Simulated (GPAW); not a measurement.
# BaTiO3 (P4mm) in GPAW: equation of state

How stiff is BaTiO3 in PBEsol, and what volume does it want? The cell is scaled to several volumes.

Everything below comes from runs of GPAW 26.7.0. Logs are shortened: lines on timing, memory, paths and dates and some standing lists are left out, and cuts for length are marked. The log counts tension as positive stress, the text compression.

### Step 1. The crystal as given

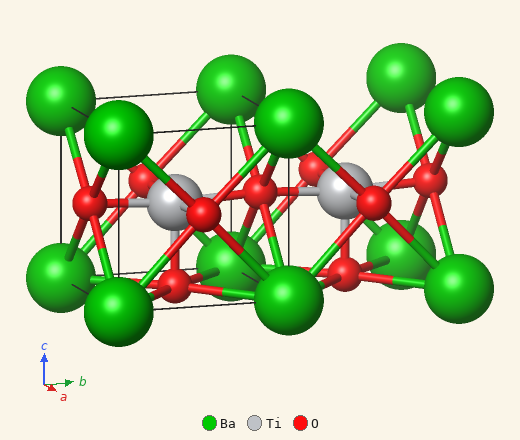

The structure, seen slightly off an axis (barium green, titanium light grey, oxygen red).

### Step 2. Equation of state, PBEsol

Input file run.py:

```python
from ase import Atoms
from ase.eos import EquationOfState
from ase.io import Trajectory
from ase.units import GPa
from ase.parallel import parprint
from gpaw import GPAW, PW, setup_paths

setup_paths.insert(0, '.')

atoms = Atoms(['Ba', 'Ti', 'O', 'O', 'O'],
              cell=[[3.9998, 0.0, 0.0],
                    [0.0, 3.9998, 0.0],
                    [0.0, 0.0, 4.018]],
              scaled_positions=[[0.0, 0.0, 0.0],
                                [0.5, 0.5, 0.49],
                                [0.0, 0.5, 0.517],
                                [0.5, 0.0, 0.517],
                                [0.5, 0.5, 0.019]],
              pbc=True)

traj = Trajectory('eos.traj', 'w')
volumes, energies = [], []
for x in [0.94, 0.96, 0.98, 1.0, 1.02, 1.04, 1.06]:
    a = atoms.copy()
    a.set_cell(atoms.cell * x**(1 / 3), scale_atoms=True)
    calc = GPAW(mode=PW(800),
                xc='PBEsol',
                kpts={'size': (7, 7, 7), 'gamma': True},
                occupations={'name': 'fermi-dirac', 'width': 0.05},
                nbands=36,
                convergence={'density': 1e-05, 'energy': 1e-05},
                maxiter=150,
                txt=f'eos-{x:.2f}.txt')
    a.calc = calc
    energies.append(a.get_potential_energy(force_consistent=True))
    volumes.append(a.get_volume())
    p = -a.get_stress()[:3].mean() / GPa
    calc.write(f'eos-{x:.2f}.gpw')
    traj.write(a)
    parprint(f'{x:.2f} {volumes[-1]:10.4f} A^3 {energies[-1]:14.6f} eV {p:9.3f} GPa', flush=True)

v0, e0, B = EquationOfState(volumes, energies, eos='birchmurnaghan').fit()
parprint(f'V0 = {v0:.4f} A^3, E0 = {e0:.6f} eV, B0 = {B / GPa:.2f} GPa')
```

Potentials or basis: PAW data sets generated in the run's folder for this functional, pw.

On the command line:

```console
$ gpaw-setup -f PBEsol Ba O Ti
$ OMP_NUM_THREADS=1 mpirun -n 4 gpaw python run.py
```

Output:

```text
__  _  _
 | _ |_)|_||  |
 |__||  | ||/\| - 26.7.0

Input parameters:
  mode=PW(ecut=800.0),
  convergence={'density': 1e-05, 'energy': 1e-05},
  kpts=MonkhorstPack(size=(7, 7, 7), gamma=True),
  maxiter=150,
  nbands=36,
  occupations=Occupations(name='fermi-dirac', width=0.05),
  xc=XC(name='PBEsol')

Diagonalizing LCAO Hamiltonian
Converting LCAO to pw mode
   .---------.
  /|         |
 * |         |
 |O|         |
 | |  OTi    |
 | .---------.
 |/    O    /
 Ba--------*

Atoms  # Å, Bohr magnetons
|   | symbol |        x |        y |        z |    initial magnetic moments |
|---|--------|----------|----------|----------|-----------------------------|
| 0 |     Ba | 0.000000 | 0.000000 | 0.000000 | ( 0.0000,  0.0000,  0.0000) |
| 1 |     Ti | 1.959074 | 1.959074 | 1.928629 | ( 0.0000,  0.0000,  0.0000) |
| 2 |      O | 0.000000 | 1.959074 | 2.034900 | ( 0.0000,  0.0000,  0.0000) |
| 3 |      O | 1.959074 | 0.000000 | 2.034900 | ( 0.0000,  0.0000,  0.0000) |
| 4 |      O | 1.959074 | 1.959074 | 0.074784 | ( 0.0000,  0.0000,  0.0000) |

Unit cell  # Å
| periodic |        x |        y |        z |  lengths |    angles |
|----------|----------|----------|----------|----------|-----------|
|      yes | 3.918149 | 0.000000 | 0.000000 | 3.918149 | 90.000000 |
|      yes | 0.000000 | 3.918149 | 0.000000 | 3.918149 | 90.000000 |
|      yes | 0.000000 | 0.000000 | 3.935977 | 3.935977 | 90.000000 |

Number of symmetries: 8
Symmetry operations  # r_c * U_cc + t_c -> r_c
|   | kind |            matrix            |
|---|------|------------------------------|
| 0 |  E   |  1, 0, 0,  0, 1, 0,  0, 0, 1 |
| 1 |  σ   |  1, 0, 0,  0,-1, 0,  0, 0, 1 |
| 2 |  σ   |  0, 1, 0,  1, 0, 0,  0, 0, 1 |
| 3 |  C4  |  0, 1, 0, -1, 0, 0,  0, 0, 1 |
| 4 |  C4  |  0,-1, 0,  1, 0, 0,  0, 0, 1 |
| 5 |  σ   |  0,-1, 0, -1, 0, 0,  0, 0, 1 |
| 6 |  σ   | -1, 0, 0,  0, 1, 0,  0, 0, 1 |
| 7 |  C2  | -1, 0, 0,  0,-1, 0,  0, 0, 1 |

BZ-sampling:
  Number of BZ points: 343
  Number of IBZ points: 40

  Monkhorst-Pack size: [7, 7, 7]
  Monkhorst-Pack shift: [0, 0, 0]

K-points  # in reciprocal-cell coordinates
|     |                                coordinates |     weight |
|-----|--------------------------------------------|------------|
|   0 | (  0.00000000,   0.00000000,   0.00000000) | 0.00291545 |
|   1 | (  0.00000000,   0.00000000,   0.14285714) | 0.00583090 |
|   2 | (  0.00000000,   0.00000000,   0.28571429) | 0.00583090 |
|   3 | (  0.00000000,   0.00000000,   0.42857143) | 0.00583090 |
|   4 | (  0.14285714,   0.00000000,   0.00000000) | 0.01166181 |
|   5 | (  0.14285714,   0.00000000,   0.14285714) | 0.02332362 |
|   6 | (  0.14285714,   0.00000000,   0.28571429) | 0.02332362 |
|   7 | (  0.14285714,   0.00000000,   0.42857143) | 0.02332362 |
|   8 | (  0.14285714,   0.14285714,   0.00000000) | 0.01166181 |
|   9 | (  0.14285714,   0.14285714,   0.14285714) | 0.02332362 |
| ... |                                            |            |
|  39 | (  0.42857143,   0.42857143,   0.42857143) | 0.02332362 |

Plane wave coefficients: 3121
Cutoff: 800.0 eV

Spin-components: 1 (collinear spins)
Bands:           36
Projectors:      27
Spin-degeneracy: 2
Datatype:        complex128

Parallelization:
  kpt:    4
  domain: 1
  band:   1

Density:
  Valence electrons: 40.0
  Components: 1
  Grid points: [27 27 27]
  Charge: 0.0  # |e|

Potential:
  Grid points: [27 27 27]

species:
  Ba:
    name:    Barium
    Z:       56.0
    valence: 10
    core:    46
    charge:  0.0  # [|e|]
    compensation charges:
      type: gauss
      rc: 0.37  # [Å]
      lmax: 2
    cutoffs:
      filter: 2.06  # [Å]
      core: 2.33  # [Å]
    projectors
    | kind |    occ | energy [eV] | rcut [Å] |
    |------|--------|-------------|----------|
    |   5s |  2.000 |     -33.673 |    1.164 |
    |   6s |  2.000 |      -3.245 |    1.164 |
    |   5p |  6.000 |     -18.749 |    1.164 |
    |    p |        |       0.000 |    1.164 |
    |    d |        |       0.000 |    1.164 |
    |    d |        |      27.211 |    1.164 |

    Using partial waves for Ba as LCAO basis

  Ti:
    name:    Titanium
    Z:       22.0
    valence: 12
    core:    10
    charge:  0.0  # [|e|]
    compensation charges:
      type: gauss
      rc: 0.38  # [Å]
      lmax: 2
    cutoffs:
      filter: 2.23  # [Å]
      core: 1.02  # [Å]
    projectors
    | kind |    occ | energy [eV] | rcut [Å] |
    |------|--------|-------------|----------|
    |   3s |  2.000 |     -62.441 |    1.270 |
    |   4s |  2.000 |      -4.477 |    1.270 |
    |   3p |  6.000 |     -38.776 |    1.058 |
    |   4p |  0.000 |      -1.449 |    1.058 |
    |   3d |  2.000 |      -4.275 |    1.058 |
    |    d |        |      22.937 |    1.058 |

    Using partial waves for Ti as LCAO basis

  O:
    name:    Oxygen
    Z:       8.0
    valence: 6
    core:    2
    charge:  0.0  # [|e|]
    compensation charges:
      type: gauss
      rc: 0.21  # [Å]
      lmax: 2
    cutoffs:
      filter: 1.17  # [Å]
      core: 0.83  # [Å]
    projectors
    | kind |    occ | energy [eV] | rcut [Å] |
    |------|--------|-------------|----------|
    |   2s |  2.000 |     -23.808 |    0.688 |
    |   2p |  4.000 |      -8.972 |    0.598 |
    |    s |        |       3.404 |    0.688 |
    |    p |        |      18.239 |    0.598 |
    |    d |        |       0.000 |    0.619 |

    Using partial waves for O as LCAO basis

Reference energy: -250490.376484  # eV

eigensolver:
  PPCG
  Converge bands: occupied
  niter=2

density mixing:
  MSR1-Mixer
  Pratt-step length: 0.05
  Maximum mixing coefficient: 0.75
  Old densities: 10
  SVD Regularization: 0.005
  Good broyden scale: 1.0
  Trust region scale: 1.0
  Backstep threshold: 4.0
  History deletion threshold: 6.0
  Fourier metric: weight=20.0, sigma=0.015

occupation numbers:
  Fermi-Dirac:
    width: 0.0500  # eV

poisson solver:
  ecut: 6400.0  # eV

xc functional:
  name: PBEsol with 2 nearest neighbor stencil

convergence criteria:
- Maximum integral of absolute [dens]ity change: 1e-05 electrons / valence electron
- Maximum [total energy] change in last 3 cyles: 1e-05 eV / valence electron
- Maximum integral of absolute [eigenst]ate change: 4e-08 eV^2 / valence electron
maximum number of iterations: 150

SCF iterations
|iter     | |      energy | eigst |  dens |
|---------|-|-------------|-------|-------|
|iter:   1| |  -46.327632 | +0.31 |       |
|iter:   2| |  -44.803140 | -1.42 | -0.89 |
|iter:   3| |  -41.572818 | -0.96 | -0.96 |
|iter:   4| |  -41.427460 | -2.33 | -1.51 |
|iter:   5| |  -41.406939 | -3.05 | -1.69 |
|iter:   6| |  -41.408202 | -3.62 | -2.03 |
|iter:   7| |  -41.407811 | -4.32 | -2.70 |
|iter:   8| |  -41.407838c| -5.24 | -3.03 |
|iter:   9| |  -41.407831c| -6.32 | -3.57 |
|iter:  10| |  -41.407831c| -7.81c| -4.16 |
|iter:  11| |  -41.407831c| -8.57c| -5.17c|

Converged in 11 steps
Energy contributions relative to reference atoms: (reference = -250490.376484)

Energy contributions:
  Kinetic:          55.250718
  Coulomb:         -55.478730
  Zero:              0.804753
  External:          0.000000
  Xc:              -41.984572
  Entropy:          -0.000000
  Spinorbit:         0.000000
  ----------------------------
  Free energy:     -41.407831
  Extrapolated:    -41.407831

dipole moment: (-34.664472, -34.664472, -33.198120)  # |e|*Ang

Fermi level: 9.185
Eigenvalues  # (at kpt = [0.000, 0.000, 0.000])
| band index |      eig [eV] | occ [0-2] |
|------------|---------------|-----------|
|          0 |       -47.720 |     2.000 |
|        ... |               |           |
|         12 |         5.976 |     2.000 |
|         13 |         5.976 |     2.000 |
|         14 |         6.907 |     2.000 |
|         15 |         6.907 |     2.000 |
|         16 |         6.999 |     2.000 |
|         17 |         8.040 |     2.000 |
|         18 |         8.040 |     2.000 |
|         19 |         8.041 |     2.000 |
|         20 |        10.152 |     0.000 |
|         21 |        10.389 |     0.000 |
|         22 |        10.389 |     0.000 |
|         23 |        12.759 |     0.000 |
|         24 |        12.836 |     0.000 |
|         25 |        13.217 |     0.000 |
|         26 |        13.303 |     0.000 |
|         27 |        16.117 |     0.000 |
|        ... |               |           |
|         35 |        28.661 |     0.000 |

Gap: 1.990 eV
Transition (v -> c):
  (s=0, k=39, n=19, [0.43, 0.43, 0.43]) -> (s=0, k=0, n=20, [0.00, 0.00, 0.00])
Direct/indirect transitions are different
Direct gap: 2.110 eV
Transition at: (s=0, k=0, n=19, [0.00, 0.00, 0.00])

Stress tensor  # eV/Ang^3
|         x |         y |         z |
|-----------|-----------|-----------|
| -0.057277 |  0.000000 |  0.000000 |
|  0.000000 | -0.057277 |  0.000000 |
|  0.000000 |  0.000000 | -0.064849 |

# Writing to eos-0.94.gpw (mode='')
```

Run time: 3.3 min. Hardware: 4 MPI ranks of Arm Neoverse V1, shared host; peak memory 0.3 GiB.

What came out:

```
Equilibrium volume                        : 12.70 Å³/atom
Bulk modulus at fixed shape and positions : 177 GPa
Pressure derivative of the bulk modulus   : 4.6
```

Energy against volume, from the lowest point:
| volume (Å³/atom) | energy (meV/atom) |
| --- | --- |
| 12.085 | 17.54 |
| 12.342 | 5.41 |
| 12.599 | 0.00 |
| 12.856 | 0.61 |
| 13.113 | 6.63 |
| 13.371 | 17.42 |
| 13.628 | 32.52 |

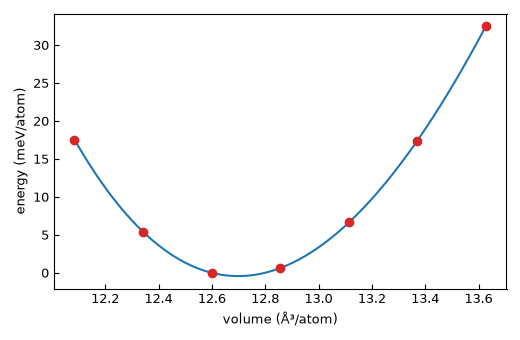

Energy against volume with the fitted curve.

Caveat: the cell was scaled at fixed shape and fractional positions, which overstates the stiffness of a crystal with free parameters, most of all of layers and chains.
